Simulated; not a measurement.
# What a change does: single-point calculation on LaGeIr

System: LaGeIr (30 atoms in the cell).
Method of run A: DFT, PBE, plane waves, PAW, Ueff = 5 eV on Ir d, no spin polarisation.

The structure derives from a Materials Project entry. Text and figures count atoms from 1; the logs count them from 0 in places.

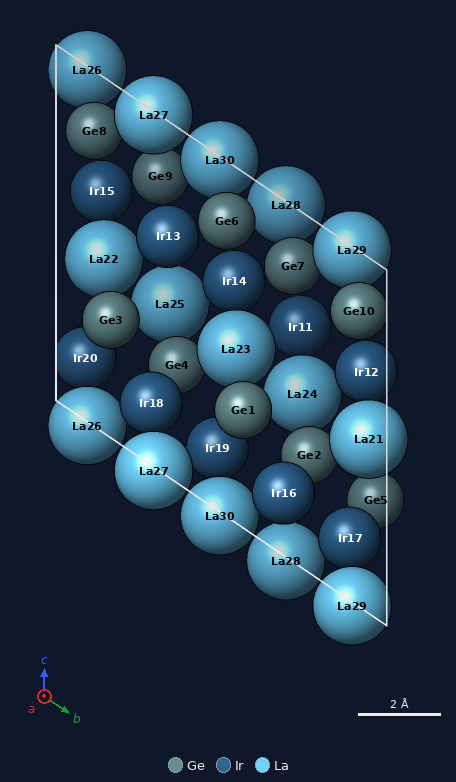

The structure (spheres-only view of the cell of the calculation, along the a axis; atoms are numbered from 1 in the order of the input). An atom can appear more than once, as a periodic image.

### Input file, run A
```yaml
crystal:
  lattice:
    - [-8.7539512254, -4.3769756127, 0.0]
    - [4.3769756127, -8.7539512254, 0.0]
    - [2.1884878063, 6.565463419, 7.1897950702]
  atoms:
    - { symbol: Ge, position: [0.8657030232, 0.5657030232, 0.3314060465] }
    - { symbol: Ge, position: [0.4657030232, 0.7657030232, 0.3314060465] }
    - { symbol: Ge, position: [0.6657030232, 0.1657030232, 0.3314060465] }
    - { symbol: Ge, position: [0.2657030232, 0.3657030232, 0.3314060465] }
    - { symbol: Ge, position: [0.0657030232, 0.9657030232, 0.3314060465] }
    - { symbol: Ge, position: [0.7157030232, 0.5157030232, 0.8314060465] }
    - { symbol: Ge, position: [0.3157030232, 0.7157030232, 0.8314060465] }
    - { symbol: Ge, position: [0.5157030232, 0.1157030232, 0.8314060465] }
    - { symbol: Ge, position: [0.1157030232, 0.3157030232, 0.8314060465] }
    - { symbol: Ge, position: [0.9157030232, 0.9157030232, 0.8314060465] }
    - { symbol: Ir, position: [0.0374443676, 0.7374443676, 0.6748887352] }
    - { symbol: Ir, position: [0.6374443676, 0.9374443676, 0.6748887352] }
    - { symbol: Ir, position: [0.8374443676, 0.3374443676, 0.6748887352] }
    - { symbol: Ir, position: [0.4374443676, 0.5374443676, 0.6748887352] }
    - { symbol: Ir, position: [0.2374443676, 0.1374443676, 0.6748887352] }
    - { symbol: Ir, position: [0.8874443676, 0.6874443676, 0.1748887352] }
    - { symbol: Ir, position: [0.4874443676, 0.8874443676, 0.1748887352] }
    - { symbol: Ir, position: [0.6874443676, 0.2874443676, 0.1748887352] }
    - { symbol: Ir, position: [0.2874443676, 0.4874443676, 0.1748887352] }
    - { symbol: Ir, position: [0.0874443676, 0.0874443676, 0.1748887352] }
    - { symbol: La, position: [0.8448526092, 0.9448526092, 0.4897052183] }
    - { symbol: La, position: [0.4448526092, 0.1448526092, 0.4897052183] }
    - { symbol: La, position: [0.6448526092, 0.5448526092, 0.4897052183] }
    - { symbol: La, position: [0.2448526092, 0.7448526092, 0.4897052183] }
    - { symbol: La, position: [0.0448526092, 0.3448526092, 0.4897052183] }
    - { symbol: La, position: [0.2948526092, 0.0948526092, 0.9897052183] }
    - { symbol: La, position: [0.8948526092, 0.2948526092, 0.9897052183] }
    - { symbol: La, position: [0.0948526092, 0.6948526092, 0.9897052183] }
    - { symbol: La, position: [0.6948526092, 0.8948526092, 0.9897052183] }
    - { symbol: La, position: [0.4948526092, 0.4948526092, 0.9897052183] }
basis:
  ecutwfc: 420
  xc_grid: 2
kpoints:
  mp_grid: { grid: [3, 3, 3], shift: [0.0, 0.0, 0.0] }
hamiltonian:
  xc: pbe
  hubbard: { sites: [{ species: Ir, l: d, u_eff: 5.0 }], double_counting: amf }
scf:
  occupations: { method: gaussian, width: 0.05 }
  mixing: { preconditioner: resta }
output:
  forces: true
  eigenvalues: true
  stress: true
```

Launched with:
```bash
dft run input.yaml --threads 8 --pin off --max-ram 14336MiB --backend cpu --events-out ev --progress --plain --runs-dir out
```

Hardware: 8 threads of Arm Neoverse V1, 24 GiB of memory available, shared host.

### Output, shortened to warnings, some set-up lines, iterations and results (run A)
```
Basis set: ecut = 420 eV, 13517 PW (Γ), exchange–correlation on 144×144×144 points (8 copies of the dense FFT grid, shifted against one another)
Symmetry: 20 space group operations
k-points: 6 of 27 (time reversal used)
Initial density: superposition of atomic densities (chi_scale 0.1, normalization cell, long waves of neutral atoms under a Hubbard term (reshape's long-wave potential 0.00 eV rms, cloud 3.48 Å wide))
[...]
SCF iter   1: F=—  HF=-224839.144879 eV  |F-HF|=—  |Δ(HF+E_count)|=         —  Δρ=7.57e-2  dr2=7.70e1  ethr=3.10e-3  ⟨swp⟩=6.8  Hψ=5849  notcnv=0
SCF iter   2: F=—  HF=-224833.582356 eV  |F-HF|=—  |Δ(HF+E_count)|=    5.56e0  Δρ=4.42e-2  dr2=2.83e1  ethr=3.10e-3  ⟨swp⟩=6.0  Hψ=4549  notcnv=0  defer=188
SCF iter   3: F=—  HF=-224829.164765 eV  |F-HF|=—  |Δ(HF+E_count)|=    4.42e0  Δρ=1.35e-2  dr2=9.75e-1  ethr=3.10e-3  ⟨swp⟩=5.7  Hψ=3235  notcnv=0  defer=189
SCF iter   4: F=—  HF=-224829.080482 eV  |F-HF|=—  |Δ(HF+E_count)|=   8.43e-2  Δρ=6.62e-3  dr2=3.46e-1  ethr=2.32e-4  ⟨swp⟩=4.2  Hψ=3008  notcnv=0  defer=189
SCF iter   5: F=—  HF=-224829.104526 eV  |F-HF|=—  |Δ(HF+E_count)|=   2.40e-2  Δρ=2.27e-3  dr2=7.08e-2  ethr=8.24e-5  ⟨swp⟩=2.8  Hψ=2712  notcnv=0  defer=189
SCF iter   6: F=—  HF=-224829.095729 eV  |F-HF|=—  |Δ(HF+E_count)|=   8.80e-3  Δρ=6.61e-4  dr2=3.15e-3  ethr=1.69e-5  ⟨swp⟩=2.8  Hψ=2701  notcnv=0  defer=189
SCF iter   7: F=—  HF=-224829.094712 eV  |F-HF|=—  |Δ(HF+E_count)|=   1.02e-3  Δρ=3.24e-4  dr2=1.06e-3  ethr=7.50e-7  ⟨swp⟩=2.0  Hψ=2584  notcnv=0  defer=189
SCF iter   8: F=—  HF=-224829.094797 eV  |F-HF|=—  |Δ(HF+E_count)|=   8.58e-5  Δρ=8.65e-5  dr2=6.16e-5  ethr=2.51e-7  ⟨swp⟩=2.7  Hψ=2365  notcnv=0  defer=189
SCF iter   9: F=—  HF=-224829.093929 eV  |F-HF|=—  |Δ(HF+E_count)|=   8.68e-4  Δρ=4.73e-5  dr2=3.43e-5  ethr=1.47e-8  ⟨swp⟩=3.3  Hψ=2819  notcnv=0  defer=188
SCF iter  10: F=—  HF=-224829.093910 eV  |F-HF|=—  |Δ(HF+E_count)|=   1.96e-5  Δρ=1.50e-5  dr2=1.76e-6  ethr=8.16e-9  ⟨swp⟩=2.2  Hψ=2390  notcnv=0  defer=188
SCF iter  11: F=—  HF=-224829.093910 eV  |F-HF|=—  |Δ(HF+E_count)|=   3.71e-7  Δρ=6.28e-6  dr2=3.72e-7  ethr=4.18e-10  ⟨swp⟩=2.3  Hψ=2533  notcnv=0  defer=188
SCF iter  12: F=—  HF=-224829.093910 eV  |F-HF|=—  |Δ(HF+E_count)|=   1.69e-7  Δρ=6.60e-6  dr2=6.09e-7  ethr=2.38e-11  ⟨swp⟩=22.2  Hψ=10936  notcnv=0
SCF iter  13: F=-224829.093910 eV  HF=-224829.093910 eV  |F-HF|=2.80e-8  |Δ(HF+E_count)|=   8.10e-8  Δρ=1.65e-6  dr2=3.49e-8  ethr=2.38e-11  ⟨swp⟩=3.0  Hψ=5083  notcnv=0
SCF 1 converged in 13 iterations: F = -224829.093910 eV  dr2 = 3.49e-8
SCF converged after 13 iterations
Free energy (F): -224829.093910 eV
Harris-Foulkes:  -224829.093910 eV  (|F-HF|=2.80e-8)
Internal energy: -224829.075613 eV  (E = F + TS)
E sigma→0 (E₀):  -224829.084762 eV
Entropy (-TS):   -0.018297 eV (-0.610 meV/atom)
Fermi energy:    13.834491 eV
--- Per-component energies (eV) ---
  E_band       = -3475.346399
  E_kinetic    = 9269.986995
  E_local      = -46569.125808  (includes V_loc(G=0)·N_el)
  E_nonlocal   = 5891.877686
  E_hartree    = 19581.017435
  E_xc         = -4829.872609
  E_vxc        = -5123.801328  (∫ρ·V_xc dr)
  E_hubbard    = -0.442962  (on-site DFT+U / exact-exchange correction)
  E_vhub       = -0.885924  (the Hubbard potential's part of the band-sum identity)
  E_paw        = -166611.094318  (= ΣΔE_a)
  E_vpaw       = -6105.463400  (= ΣTr[D̂ρ^β])
  E_aug_tail   = 0.003657  (compensation charges beyond the density's cutoff)
  E_ewald      = -41561.425690
  E_smearing   = -0.018297  (= −TS)
  E_closure    = -0.000000  (closes the sum)
  Σ components = -224829.093910   (vs F -224829.093910, Δ=0.00e0)
DFT+U double counting: amf (around mean field; hamiltonian.hubbard.double_counting)
--- Forces (eV/Å), atoms counted from 1 ---
  atom   1  Ge    -0.00000000    -0.00000000     0.01494125
  atom   2  Ge    -0.00000000    -0.00000000     0.01494125
  atom   3  Ge    -0.00000000    -0.00000000     0.01494125
  atom   4  Ge    -0.00000000    -0.00000000     0.01494125
  atom   5  Ge    -0.00000000    -0.00000000     0.01494125
  atom   6  Ge    -0.00000000    -0.00000000     0.01494125
  atom   7  Ge    -0.00000000    -0.00000000     0.01494125
  atom   8  Ge    -0.00000000    -0.00000000     0.01494125
  atom   9  Ge    -0.00000000    -0.00000000     0.01494125
  atom  10  Ge    -0.00000000    -0.00000000     0.01494125
  atom  11  Ir    -0.00000000    -0.00000000     0.00235852
  atom  12  Ir    -0.00000000    -0.00000000     0.00235852
  atom  13  Ir    -0.00000000    -0.00000000     0.00235852
  atom  14  Ir    -0.00000000    -0.00000000     0.00235852
  atom  15  Ir    -0.00000000    -0.00000000     0.00235852
  atom  16  Ir    -0.00000000    -0.00000000     0.00235852
  atom  17  Ir    -0.00000000    -0.00000000     0.00235852
  atom  18  Ir    -0.00000000    -0.00000000     0.00235852
  atom  19  Ir    -0.00000000    -0.00000000     0.00235852
  atom  20  Ir    -0.00000000    -0.00000000     0.00235852
  atom  21  La     0.00000000     0.00000000    -0.01728823
  atom  22  La     0.00000000     0.00000000    -0.01728823
  atom  23  La     0.00000000     0.00000000    -0.01728823
  atom  24  La     0.00000000     0.00000000    -0.01728823
  atom  25  La     0.00000000     0.00000000    -0.01728823
[...]
```

The input of run B differs as follows (lines with − go, lines with + come):
```diff
-  hubbard: { sites: [{ species: Ir, l: d, u_eff: 5.0 }], double_counting: amf }
-  mixing: { preconditioner: resta }
```

How does run B compare with run A?

The total energies belong to different models, so their difference says nothing on which is more stable or more accurate. The largest force goes from 0.017 to 0.045 eV/Å. The SCF takes 8 iterations against 13. On the same kind of shared host run B took about 0.49 times as long. The two runs start from different initial densities, which also moves the count.

### Output, shortened to warnings, some set-up lines, iterations and results (run B)
```
Basis set: ecut = 420 eV, 13517 PW (Γ), exchange–correlation on 144×144×144 points (8 copies of the dense FFT grid, shifted against one another)
Symmetry: 20 space group operations
k-points: 6 of 27 (time reversal used)
Initial density: superposition of atomic densities (neutral atoms: chi_scale 0, normalization atom), corrected by the library's trained network
[...]
SCF iter   1: F=—  HF=-224828.806935 eV  |F-HF|=—  |Δ(HF+E_count)|=         —  Δρ=4.07e-3  dr2=8.60e-2  ethr=1.77e-3  ⟨swp⟩=7.5  Hψ=6293  notcnv=0  defer=11
SCF iter   2: F=—  HF=-224828.803212 eV  |F-HF|=—  |Δ(HF+E_count)|=   3.72e-3  Δρ=2.25e-3  dr2=2.55e-2  ethr=2.05e-5  ⟨swp⟩=3.0  Hψ=3056  notcnv=0  defer=145
SCF iter   3: F=—  HF=-224828.804494 eV  |F-HF|=—  |Δ(HF+E_count)|=   1.28e-3  Δρ=4.85e-4  dr2=2.72e-3  ethr=6.07e-6  ⟨swp⟩=2.0  Hψ=2161  notcnv=0  defer=94
SCF iter   4: F=—  HF=-224828.804521 eV  |F-HF|=—  |Δ(HF+E_count)|=   2.65e-5  Δρ=1.55e-4  dr2=1.46e-4  ethr=6.48e-7  ⟨swp⟩=2.0  Hψ=2569  notcnv=0  defer=94
SCF iter   5: F=—  HF=-224828.804582 eV  |F-HF|=—  |Δ(HF+E_count)|=   6.10e-5  Δρ=3.93e-5  dr2=1.11e-5  ethr=3.47e-8  ⟨swp⟩=2.0  Hψ=2322  notcnv=0  defer=94
SCF iter   6: F=—  HF=-224828.803680 eV  |F-HF|=—  |Δ(HF+E_count)|=   9.02e-4  Δρ=1.53e-5  dr2=1.26e-6  ethr=2.64e-9  ⟨swp⟩=2.0  Hψ=2523  notcnv=0  defer=94
SCF iter   7: F=—  HF=-224828.803679 eV  |F-HF|=—  |Δ(HF+E_count)|=   7.91e-7  Δρ=5.22e-6  dr2=1.07e-7  ethr=2.99e-10  ⟨swp⟩=2.2  Hψ=2369  notcnv=0  defer=94
SCF iter   8: F=-224828.803679 eV  HF=-224828.803679 eV  |F-HF|=1.75e-10  |Δ(HF+E_count)|=   5.06e-8  Δρ=1.03e-6  dr2=6.75e-9  ethr=2.38e-11  ⟨swp⟩=15.7  Hψ=7197  notcnv=0
SCF 1 converged in 8 iterations: F = -224828.803679 eV  dr2 = 6.75e-9
SCF converged after 8 iterations
Free energy (F): -224828.803679 eV
Harris-Foulkes:  -224828.803679 eV  (|F-HF|=1.75e-10)
Internal energy: -224828.784581 eV  (E = F + TS)
E sigma→0 (E₀):  -224828.794130 eV
Entropy (-TS):   -0.019098 eV (-0.637 meV/atom)
Fermi energy:    13.821289 eV
--- Per-component energies (eV) ---
  E_band       = -3472.184699
  E_kinetic    = 9270.577063
  E_local      = -46572.206081  (includes V_loc(G=0)·N_el)
  E_nonlocal   = 5891.983936
  E_hartree    = 19583.328729
  E_xc         = -4829.906397
  E_vxc        = -5123.861089  (∫ρ·V_xc dr)
  E_paw        = -166611.139799  (= ΣΔE_a)
  E_vpaw       = -6105.329102  (= ΣTr[D̂ρ^β])
  E_aug_tail   = 0.003657  (compensation charges beyond the density's cutoff)
  E_ewald      = -41561.425690
  E_smearing   = -0.019098  (= −TS)
  E_closure    = 0.000000  (closes the sum)
  Σ components = -224828.803679   (vs F -224828.803679, Δ=0.00e0)
--- Forces (eV/Å), atoms counted from 1 ---
  atom   1  Ge     0.00000000     0.00000000    -0.03092596
  atom   2  Ge     0.00000000     0.00000000    -0.03092596
  atom   3  Ge     0.00000000     0.00000000    -0.03092596
  atom   4  Ge     0.00000000     0.00000000    -0.03092596
  atom   5  Ge     0.00000000     0.00000000    -0.03092596
  atom   6  Ge     0.00000000     0.00000000    -0.03092596
  atom   7  Ge     0.00000000     0.00000000    -0.03092596
  atom   8  Ge     0.00000000     0.00000000    -0.03092596
  atom   9  Ge     0.00000000     0.00000000    -0.03092596
  atom  10  Ge     0.00000000     0.00000000    -0.03092596
  atom  11  Ir    -0.00000000    -0.00000000     0.04544703
  atom  12  Ir    -0.00000000    -0.00000000     0.04544703
  atom  13  Ir    -0.00000000    -0.00000000     0.04544703
  atom  14  Ir    -0.00000000    -0.00000000     0.04544703
  atom  15  Ir    -0.00000000    -0.00000000     0.04544703
  atom  16  Ir    -0.00000000    -0.00000000     0.04544703
  atom  17  Ir    -0.00000000    -0.00000000     0.04544703
  atom  18  Ir    -0.00000000    -0.00000000     0.04544703
  atom  19  Ir    -0.00000000    -0.00000000     0.04544703
  atom  20  Ir    -0.00000000    -0.00000000     0.04544703
  atom  21  La     0.00000000     0.00000000    -0.01452079
  atom  22  La     0.00000000     0.00000000    -0.01452079
  atom  23  La     0.00000000     0.00000000    -0.01452079
  atom  24  La     0.00000000     0.00000000    -0.01452079
  atom  25  La     0.00000000     0.00000000    -0.01452079
  atom  26  La     0.00000000     0.00000000    -0.01452079
  atom  27  La     0.00000000     0.00000000    -0.01452079
  atom  28  La     0.00000000     0.00000000    -0.01452079
  atom  29  La     0.00000000     0.00000000    -0.01452079
[...]
```

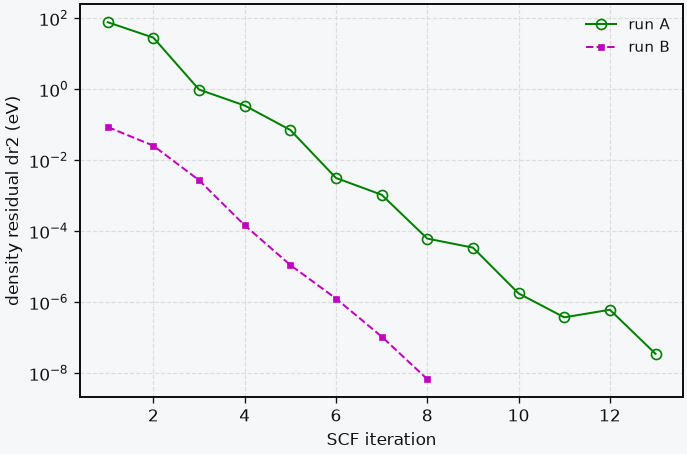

Convergence of the two runs: density residual dr2 against the SCF iteration. Run A takes 13 iterations in all, and run B takes 8.

### The two runs side by side

| quantity | run A | run B |
| --- | --- | --- |
| outcome | converged | converged |
| free energy per atom (eV) | −7494.3031 | −7494.2935 |
| energy per atom, smearing taken to zero (eV) | −7494.3028 | −7494.2931 |
| gap on the mesh (eV) | 0.00 | 0.00 |
| pressure (GPa) | 0.10 | 0.03 |
| largest force (eV/Å) | 0.017 | 0.045 |
| SCF iterations | 13 | 8 |
| irreducible k-points | 6 | 6 |
| plane waves at Γ | 13517 | 13517 |
| wall time (shared host) | 50 s | 24 s |

For both runs: Spin–orbit coupling is left out, which matters for Ir.
